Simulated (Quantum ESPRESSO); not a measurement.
System: rocksalt CaS, space group Fm-3m (No. 225), 2 atoms in the primitive cell. The cell is scaled uniformly. Method: PBE, SSSP 1.3 efficiency PBE, no spin polarisation, no spin-orbit coupling, 8×8×8 k mesh, 748 eV cutoff (Quantum ESPRESSO).

At a = 5.686 Å the lowest conduction levels at the points plotted lie 2.35 eV (X), 3.68 eV (K) and 4.83 eV (W) above the valence top at Γ.

> How does each level move from a = 5.570 Å to a = 5.798 Å?

X rises by 0.27 eV, K rises by 0.05 eV and W falls by 0.13 eV. Straight lines against ln V have slopes of +2.3 eV at X, +0.4 eV at K and −1.1 eV at W. The lowest is the one at X, over the whole range, so among these points the gap stays indirect.

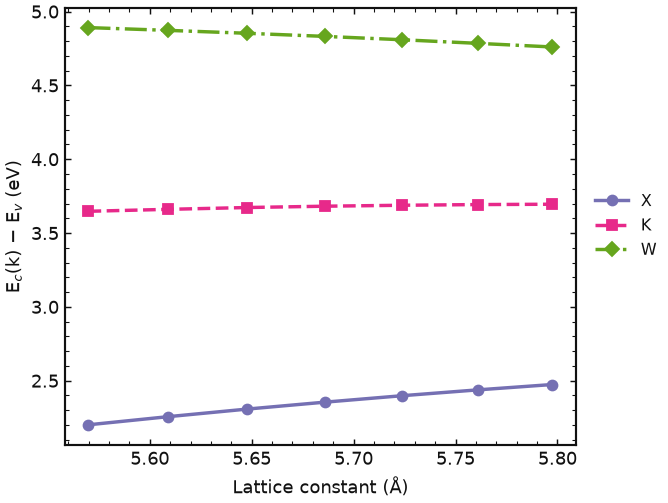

Lowest conduction level at each named k point, counted from the valence-band top at Γ.

| cell | X (eV) | K (eV) | W (eV) | pressure (GPa) |
| --- | --- | --- | --- | --- |
| a = 5.570 Å | 2.20 | 3.65 | 4.89 | 5.0 |
| a = 5.609 Å | 2.26 | 3.66 | 4.87 | 3.4 |
| a = 5.648 Å | 2.31 | 3.67 | 4.85 | 2.0 |
| a = 5.686 Å | 2.35 | 3.68 | 4.83 | 0.8 |
| a = 5.724 Å | 2.40 | 3.69 | 4.81 | −0.4 |
| a = 5.761 Å | 2.44 | 3.69 | 4.78 | −1.4 |
| a = 5.798 Å | 2.47 | 3.70 | 4.76 | −2.4 |

LDA, GGA and most meta-GGA functionals understate gaps. Γ is left out: the lowest level there has a kink along the series, as when two levels cross.

Cost: 7 timed runs behind this (PBE single point; inputs of 2 atoms) took 23 to 30 s of wall time each (median 26 s), on one thread of Arm Neoverse V1. Launch command: `OMP_NUM_THREADS=1 pw.x -in pw.in > pw.out`. The hosts were shared with other jobs, which can slow a run. The version of Quantum ESPRESSO was 7.5.
